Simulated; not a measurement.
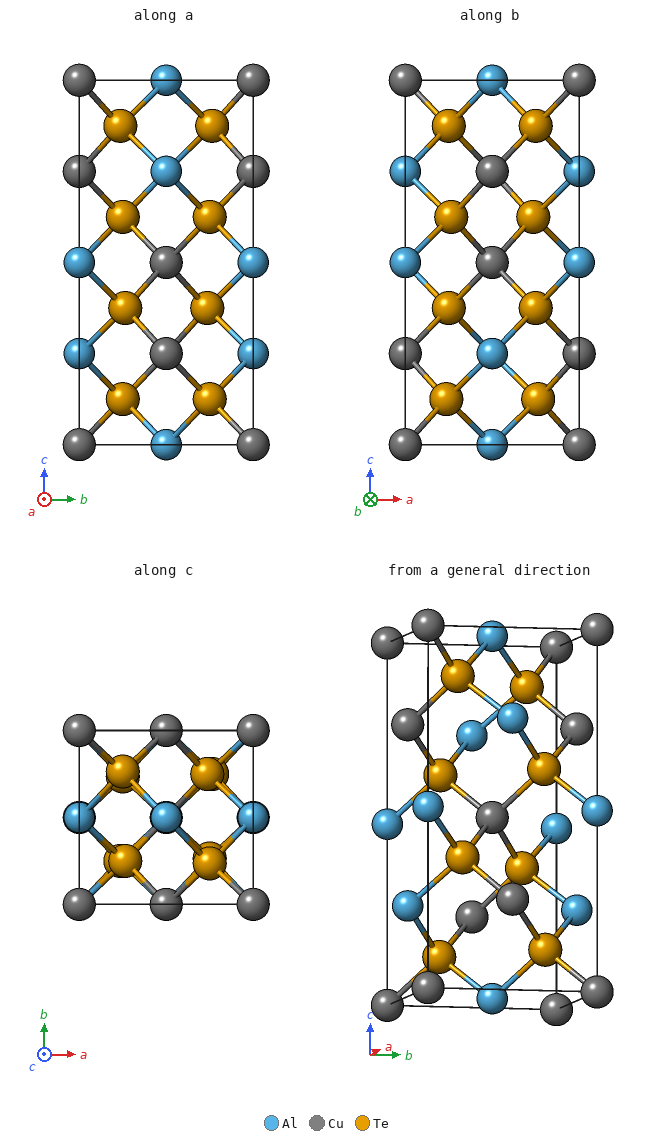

Drawn in the ball-and-stick manner and seen along the a axis, along the b axis, along the c axis and from a general direction. Atoms at the boundary of the conventional unit cell (the box) are drawn once for each face, edge or corner they touch.

Edges and angles: a = 5.91 Å, b = 5.91 Å, c = 12.38 Å, α = 90.00°, β = 90.00°, γ = 90.00°.

The bonds drawn are Al–Te up to 3.34 Å, Cu–Te up to 3.22 Å (cut-off distances).

Q: Count the atoms and give the formula.

A: AlCuTe₂. The cell holds 4 Al, 4 Cu, 8 Te, counting shared atoms by their share.

Q: State the space group and its number.

A: I-42d (No. 122), with Al on 4b, Cu on 4a and Te on 8d.

Q: How many neighbours does Cu have, and of what kind?

A: Four Te in a tetrahedral arrangement at about 2.6 Å.

Q: In how many dimensions do the bonds extend?

A: The bonds build a three-dimensional framework.

The model was built from a structure as deposited in the Crystallography Open Database. The cell was then strained or its atoms displaced on purpose. The program was used for an electronic-structure calculation on it.

Time and hardware: the PBE single point behind this (8 atoms in its input) needed 34 s of wall time on one thread (processor not recorded). The program was a development build.
